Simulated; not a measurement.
Read the following structure.

```cif
data_structure
_symmetry_space_group_name_H-M 'P 1'
_symmetry_Int_Tables_number 1
_cell_length_a 4.1177
_cell_length_b 4.1177
_cell_length_c 4.1177
_cell_angle_alpha 90.000
_cell_angle_beta 90.000
_cell_angle_gamma 90.000
_cell_volume 69.82
loop_
_atom_site_label
_atom_site_type_symbol
_atom_site_fract_x
_atom_site_fract_y
_atom_site_fract_z
_atom_site_occupancy
Sc1 Sc 0.00000 0.00000 0.00000 1
B1 B 0.50000 0.50000 0.50000 1
Rh1 Rh 0.00000 0.50000 0.50000 1
Rh2 Rh 0.50000 0.00000 0.50000 1
Rh3 Rh 0.50000 0.50000 0.00000 1
```

Q: Summarise the structure in words.

A: The formula is ScBRh3. Symmetry: Pm-3m (No. 221), primitive cubic lattice. The prototype is cubic antiperovskite. With Z = 1, the cell contains 1 Sc, 1 B, 3 Rh. The neighbours of Sc are twelve Rh in a cuboctahedral arrangement at 2.91 Å. Each B has six Rh in an octahedral arrangement at 2.06 Å. Rh is linked to four Sc and two B in a distorted octahedral arrangement (2.91 Å to Sc, 2.06 Å to B). Not all metal-metal contacts are counted. The bonds build a three-dimensional framework.

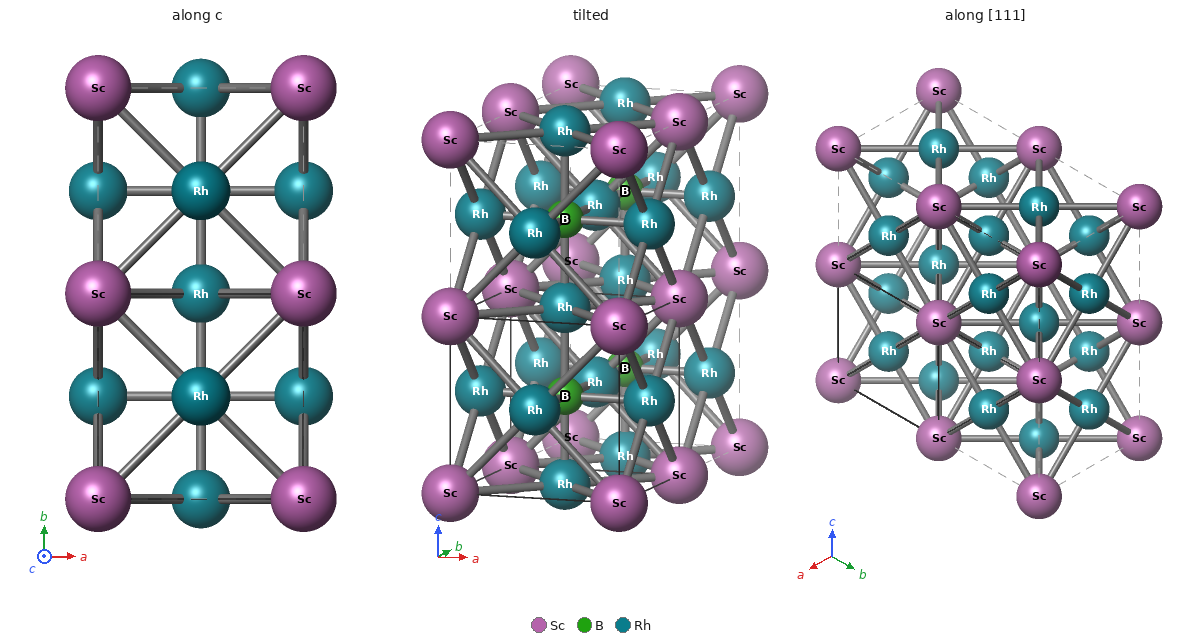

The crystal in a ball-and-stick representation, seen along the c axis, slightly off an axis and along [111]. One conventional unit cell is drawn solid; the view covers 1×2×2 cells. Colours: scandium pink, boron green, rhodium blue.

The initial geometry was a structure as deposited in the Crystallography Open Database. Earlier steps of the study may have refined or changed the cell and positions. The program was used for an electronic-structure calculation on it.

Timing: the r2SCAN single point behind this (5 atoms in its input) took 98 s (wall time) on one thread of AMD EPYC 7R43 (Zen 3). Command: `dft run input.yaml --threads 1 --pin off --max-ram 2560MiB --backend cpu --events-out ev --progress --plain --runs-dir out`. The host was shared with other jobs. The program was a development build.
